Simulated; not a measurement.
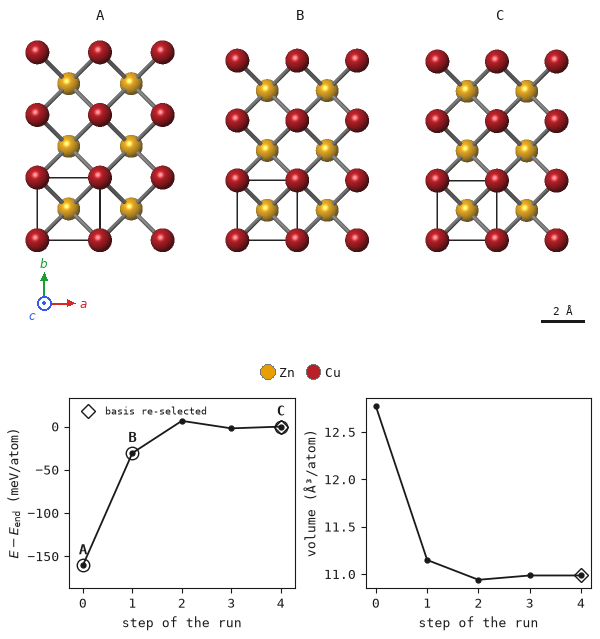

Frames of a relaxation of crystalline ZnCu (set up in Pm-3m), marked on the history of the run. The picture is a ball-and-stick view of the cell of the calculation, repeated 2 × 3 × 1 with one cell outlined, seen along the c axis.

The run lets cell and atoms move.

Theory: Kohn-Sham DFT of a periodic cell, PBE, built-in PAW.

The input:
```yaml
crystal:
  lattice:
    - [2.945, 0.0, 0.0]
    - [0.0, 2.945, 0.0]
    - [0.0, 0.0, 2.945]
  atoms:
    - { symbol: Zn, position: [0.5, 0.5, 0.5] }
    - { symbol: Cu, position: [0.0, 0.0, 0.0] }
hamiltonian:
  xc: pbe
  pseudopotentials: { kind: paw }
kpoints:
  mp_grid: { grid: [9, 9, 9] }
scf:
  occupations: { method: fermi_dirac, width: 0.05 }
output:
  forces: true
  stress: true
  eigenvalues: true
relax:
  f_tol: 0.01
  max_steps: 40
  cell: { stress_tol: 0.05, p_target: 30.0 }
```

Run as
```bash
dft run input.yaml --threads 2 --pin off --max-ram 5632MiB --backend cpu --events-out ev --progress --plain --runs-dir out
```

Question: What happens along the run?

Answer: The atoms keep their places relative to the cell (all moves are under 0.005 Å). The drawn cell changes as follows: a = b = c 2.945 → 2.801 Å (−4.9 %); the volume changes by −14.0 %. Among the contacts that change: Cu–Zn 2.550 → 2.426 Å. The space group stays Pm-3m (No. 221). Over 3 accepted moves (4 points after the start) the energy rises by 160 meV per atom. With the target pressure of 30 GPa, the enthalpy E + pV changes by −174 meV per atom. All forces vanish by symmetry, so only the cell relaxes. The pressure goes from 2.55 to 30.00 GPa. The SCF was repeated once at an unchanged geometry on a basis and grid sized afresh for the cell, which shifted the energy by 2.0 meV per atom at most. Cost: 3 s on 2 threads of Intel(R) Xeon(R) Platinum 8488C (Sapphire Rapids), on a shared host, peak memory 0.38 GiB. Energy changes below include the shifts from bases selected anew. From step 0 to 1: volume −12.7 %, energy +130 meV per atom. From step 1 to 4: volume −1.5 %, energy +30.5 meV per atom.

| step | E − E(0), meV/atom | pressure, GPa | volume, Å³/atom | note |
| --- | --- | --- | --- | --- |
| 0 | 0.00 | 2.55 | 12.771 |  |
| 1 | 129.85 | 26.41 | 11.150 |  |
| 2 | 167.03 | 31.03 | 10.941 |  |
| 3 | 158.38 | 29.98 | 10.986 |  |
| 4 | 160.39 | 30.00 | 10.986 | same geometry, new basis |
